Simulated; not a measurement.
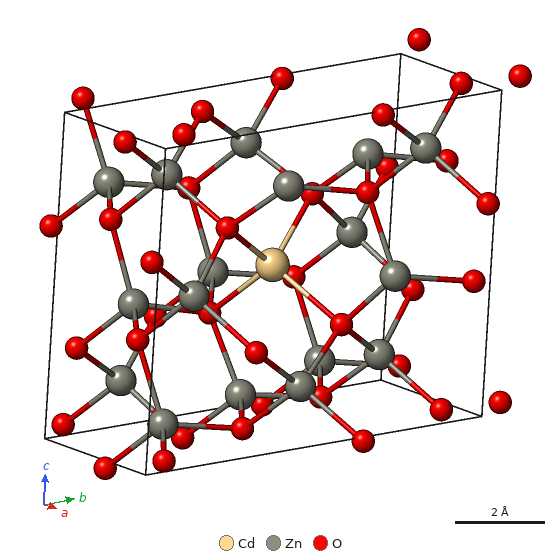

Ball-and-stick representation of a periodic structure, projected slightly off an axis. The parallelepiped is the supercell. The host is ZnO, in a cell of 36 sites, and the cell is neutral.

> Name the defect and give its surroundings.

Cadmium on a zinc site (a substitutional impurity). It is bonded to four O in a tetrahedral arrangement at about 2.2 Å.

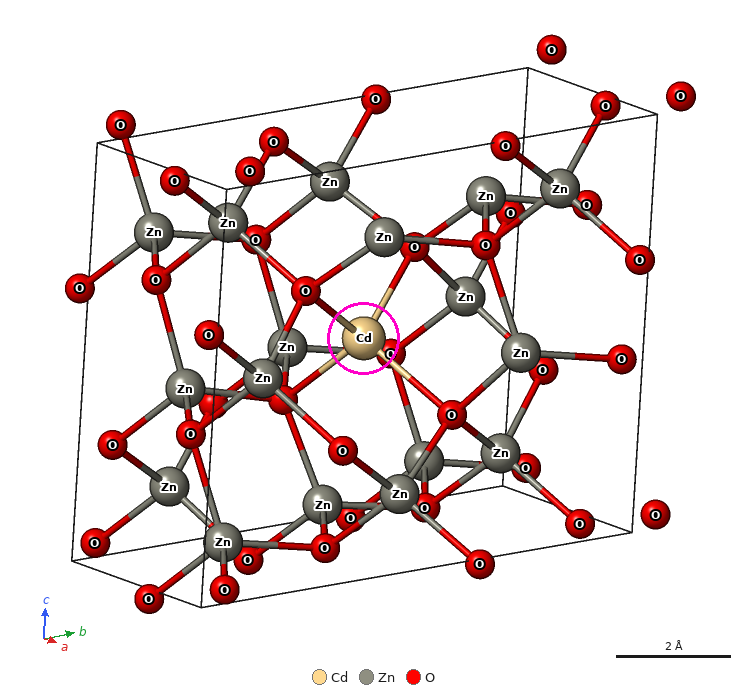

The same cell with a ring at the defect's site.

The atoms were relaxed in the host's cell with DFT PBE, scalar-relativistic, plane waves, PAW.

The PBE relaxation behind this (36 atoms in its input) took 72 s of wall time on 4 threads of Arm Neoverse V2, with a peak memory of 1.9 GiB. The machine was shared with other jobs. The program was a development build.
